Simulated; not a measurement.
System: PbO, space group P4/nmm, 4 atoms in the cell, relaxed with r2SCAN+rVV10; a = 3.980 Å, c = 5.001 Å (tetragonal axes). Starting point: PBE, built-in PAW set, no spin polarisation, no spin-orbit coupling, 4×4×4 k mesh, 420 eV cutoff, fixed occupations. Many-body step: G0W0 with empty bands 587, screening cutoff 220 eV and frequency treatment contour deformation.

In PBE the smallest gap over these k points is 1.22 eV, with direct gaps of 2.27 eV at M, 2.41 eV at Γ and 2.93 eV at Z.

### What does G0W0 give?

Over the k points that were corrected, the smallest gap goes from 1.22 eV in PBE (Γ to M) to 1.82 eV in G0W0 (Γ to M), a change of +0.60 eV (+49 %). Counted from the valence top, the lowest empty level moves by +0.60 eV at M, +0.78 eV at Γ and +0.68 eV at Z; over the 8 points that were corrected the shifts run from +0.60 to +0.86 eV: a spread of 0.26 eV on a mean of 0.74 eV, so one scissor shift doesn't describe this level. Only two empty levels a point were corrected, so a higher one could drop under them. The top filled level also moves against the valence top, by +0.13 eV at M. The quasiparticle weight (renormalisation factor) lies between 0.70 and 0.81 for the top filled and first empty levels.

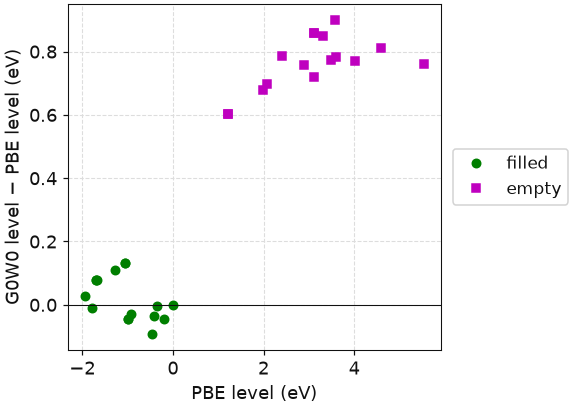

Change of each level from PBE to G0W0 against its PBE energy, both sets counted from their own valence top.

```
k point  PBE direct gap (eV)  G0W0 direct gap (eV)
      M                 2.27                  2.74
      Γ                 2.41                  3.19
      Z                 2.93                  3.63
```

Spin-orbit coupling is left out, which matters for Pb. The k mesh is thin for GW. The usual form of PbO is litharge (tetragonal). Bands, cutoffs and mesh are finite, so these values aren't at the basis limit.

Timing: the run behind this (4 atoms in its input) took 14 min of wall time on 4 threads of Arm Neoverse V1, with a peak memory of 1.7 GiB. The command was `dft run input.yaml --threads 4 --pin off --max-ram 7372MiB --backend cpu --events-out ev --progress --plain --runs-dir out`. The host was shared with other jobs. The program was a development build.
